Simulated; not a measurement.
# Calculations on SrBi3

Part 1: A change

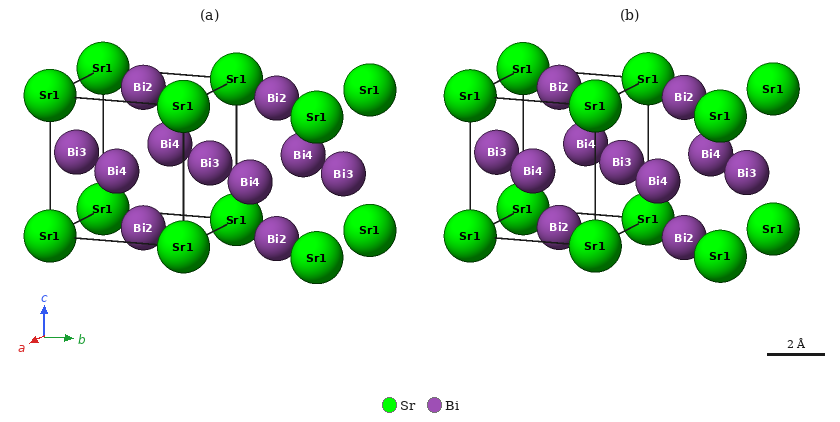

Left: crystalline SrBi3 (set up in Pm-3m) in its unrelaxed database cell. Right: the same structure after one change, at the same scale. The picture is a spheres-only view of the cell of the calculation, repeated 1 × 2 × 1 with one cell outlined, seen slightly off an axis.

Computed with an electronic-structure code, DFT PBE, scalar-relativistic, plane waves, PAW. Set-up: plane-wave cutoff 420 eV; k-point mesh 8 × 8 × 8; occupations gaussian; smearing width 0.1 eV; no spin polarisation.

**Which change leads from the left to the right?**

The cell is strained by −6.2 % along b and −0.2 % across it (volume −6.7 %), the atoms keeping their fractional coordinates. No relaxation follows.

**How do the computed properties respond?**

Near-neighbour distances before and after: Bi–Sr 3.572 → 3.458 to 3.564 Å. The space group (tolerance 0.01 Å) goes from Pm-3m (No. 221) to P4/mmm (No. 123). The energy rises by 32.1 meV per atom. Pressure: 0.7 GPa before, 4.3 GPa after. The principal stresses (compression positive) are 4.7 GPa along b and 4.2 GPa across it. All forces vanish by symmetry.

Part 2: A change

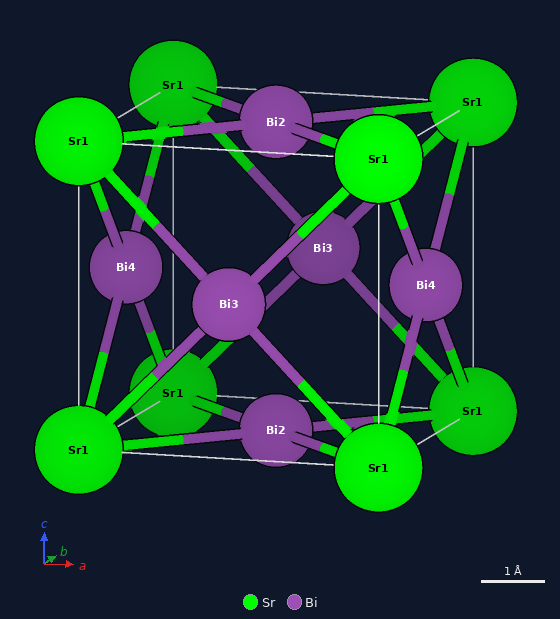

The starting point is a symmetric starting cell of SrBi$_{3}$. Style: ball-and-stick. Shown: the cell of the calculation, slightly off an axis.

Computed with DFT LDA, scalar-relativistic, plane waves, PAW. (plane-wave cutoff 420 eV; k-point mesh 8 × 8 × 8; occupations gaussian; smearing width 0.1 eV; no spin polarisation)

Change: All lengths are scaled by +2.1 % (volume +6.3 %), the atoms keeping their fractional coordinates. No relaxation follows. The starting cell wasn't computed here and needn't be at equilibrium, so pressure and forces aren't due to the change alone.

Input
```yaml
crystal:
  lattice:
    - [5.1558906053, 0.0, 0.0]
    - [0.0, 5.1558906053, 0.0]
    - [0.0, 0.0, 5.1558906053]
  atoms:
    - { symbol: Sr, position: [0.0, 0.0, 0.0] }
    - { symbol: Bi, position: [0.5, 0.5, 0.0] }
    - { symbol: Bi, position: [0.5, 0.0, 0.5] }
    - { symbol: Bi, position: [0.0, 0.5, 0.5] }
basis:
  ecutwfc: 420
kpoints:
  mp_grid: { grid: [8, 8, 8] }
hamiltonian:
  xc: lda
scf:
  occupations: { method: gaussian, width: 0.1 }
output:
  forces: true
  stress: true
  eigenvalues: true
```

**What does the calculation give for the changed structure?**

The pressure is −5.1 GPa (not all of it need come from the change, since the unchanged cell can be under pressure at this level too). All forces vanish by symmetry. Near-neighbour distances before and after: Bi–Sr 3.572 → 3.646 Å. The space group stays Pm-3m (No. 221).

The changed structure in the same view:

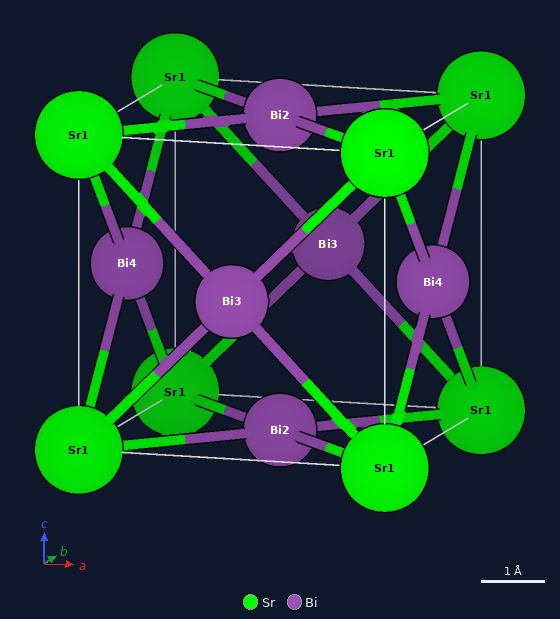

Part 3: Distortion

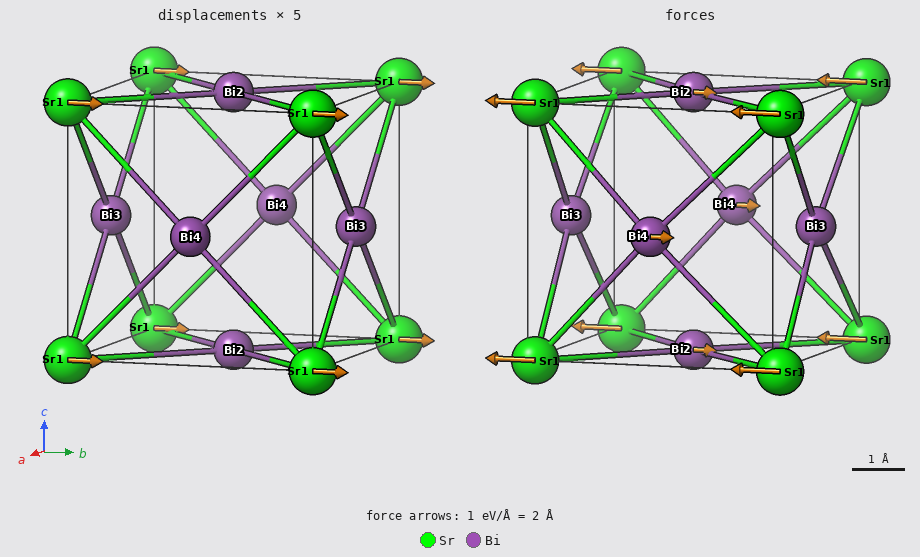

Left: crystalline SrBi3 (set up in Pm-3m) in its unrelaxed database cell, with orange arrows for the displacements applied to it. Right: the displaced structure with the computed forces. The picture is a ball-and-stick view of the cell of the calculation, seen slightly off an axis.

Theory: DFT PBE, scalar-relativistic, plane waves, PAW. (plane-wave cutoff 420 eV; k-point mesh 8 × 8 × 8; occupations gaussian; smearing width 0.1 eV; no spin polarisation)

### Describe the distortion and the response.

A single atom, Sr1, is moved by 0.15 Å along +b. No relaxation follows. Energy change: +9.8 meV per atom. The pressure goes from 0.7 to 0.8 GPa. The largest force is 0.52 eV/Å, on Sr1, along −b. The forces mostly point back along the displacements (cosine −0.82). Some distances before and after: Bi–Sr 3.572 → 3.468 to 3.680 Å. The space group (tolerance 0.01 Å) goes from Pm-3m (No. 221) to P4mm (No. 99).

Wall-clock times with 4 atoms in the input: LDA single point, 11 s; PBE single point (3 runs), 13 to 45 s each. They ran on one thread (processor not recorded). Each time covers all that its run computed. The program was a development build.
